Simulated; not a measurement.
System: LiFeAs, space group I4mm (No. 107).

Structure:
```cif
data_structure
_symmetry_space_group_name_H-M 'P 1'
_symmetry_Int_Tables_number 1
_cell_length_a 4.5375
_cell_length_b 4.5375
_cell_length_c 4.5375
_cell_angle_alpha 141.127
_cell_angle_beta 141.127
_cell_angle_gamma 56.146
_cell_volume 36.51
loop_
_atom_site_label
_atom_site_type_symbol
_atom_site_fract_x
_atom_site_fract_y
_atom_site_fract_z
_atom_site_occupancy
As1 As 0.85862 0.85862 0.00000 1
Fe1 Fe 0.21249 0.21249 0.00000 1
Li1 Li 0.53459 0.53459 0.00000 1
```

How it was computed, with an electronic-structure code: plane-wave DFT, collinear spins; energies at scaled volumes of the given cell, shape and fractions fixed, counted from the fit's minimum, third-order Birch-Murnaghan fit. Level: PBE, collinear spin.

```csv
setting,value
k mesh,12×12×12
occupations,Fermi–Dirac
smearing width,0.05 eV
potentials,built-in PAW
wave cutoff,420 eV
density cutoff,1680 eV
```

Describe the result: the energy and pressure against volume. The volume takes the values 11.44, 11.68, 11.93, 12.17, 12.41, 12.66, 12.90 Å³/atom.

A third-order Birch–Murnaghan fit gives V0 = 12.10 Å³/atom, B0 = 117 GPa and B′ = 4.6. The energy is 14.54 meV/atom at volume 11.44 Å³/atom and 17.30 meV/atom at 12.90 Å³/atom; the lowest computed point is at volume 12.17 Å³/atom (0.16 meV/atom). The pressure falls from 7.46 GPa at volume 11.44 Å³/atom to −6.50 GPa at 12.90 Å³/atom, and changes sign near 12.10 Å³/atom.

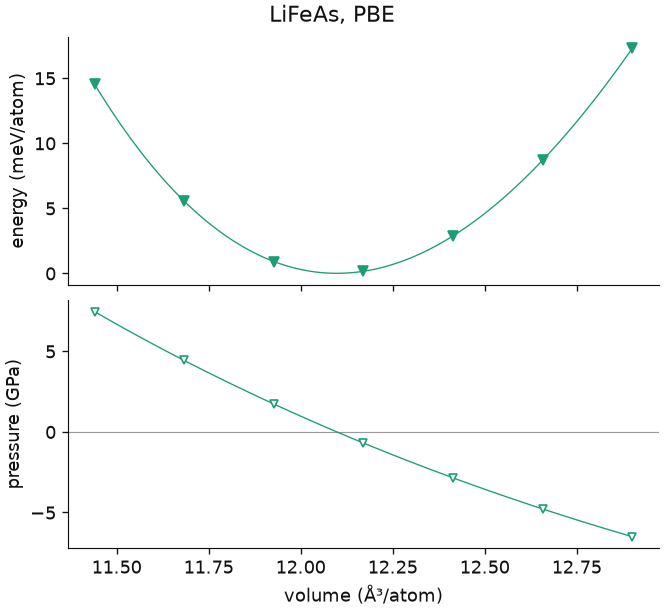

Keep in mind: shape and atomic fractions are frozen while scaling, which makes layered, chain and framework solids too stiff.

Timing: the PBE equation of state behind this (3 atoms in its input) needed 10 min of wall time on 2 threads of Intel Xeon at 2.5 GHz (Skylake/Cascade Lake). The host was shared, so the time is rough. The program was a development build.
